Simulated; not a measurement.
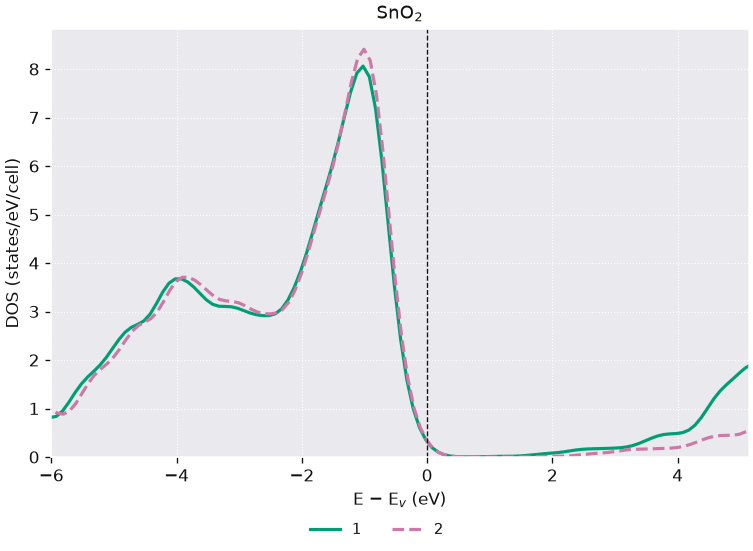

Total densities of states of rutile-type SnO2, space group P4_2/mnm (No. 136), 6 atoms in the cell (a = 4.738 Å, c = 3.187 Å (tetragonal axes)), by two methods on the same cell. The DOS curves are built from the levels of the k mesh with Gaussians 0.55 eV wide, which also blur the band edges; ripples of that width can come from the mesh. Each is counted from its own valence-band top.

Which curve is which? The methods: r2SCAN, LDA.

Answer. 1 is LDA; 2 is r2SCAN. LDA gives a gap of 1.13 eV and r2SCAN gives a gap of 1.96 eV.

Settings. LDA: built-in PAW, no spin polarisation, no spin-orbit coupling, 6×6×8 k mesh, 420 eV cutoff, Fermi-Dirac smearing of 0.05 eV. r2SCAN: built-in PAW, no spin polarisation, no spin-orbit coupling, 6×6×8 k mesh, 500 eV cutoff, Fermi-Dirac smearing of 0.05 eV.

Gaps are the smallest over all k points computed. The PAW data sets were made with another functional. LDA, GGA and most meta-GGA functionals understate gaps.

Wall-clock times with 6 atoms in the input: r2SCAN band structure, 11 s on 2 threads of Intel Xeon Platinum 8488C (Sapphire Rapids); LDA band structure, 16 s on 2 threads of Intel Xeon at 2.5 GHz (Skylake/Cascade Lake). Each time covers all that its run computed. The hosts were shared, and the program was a development build.
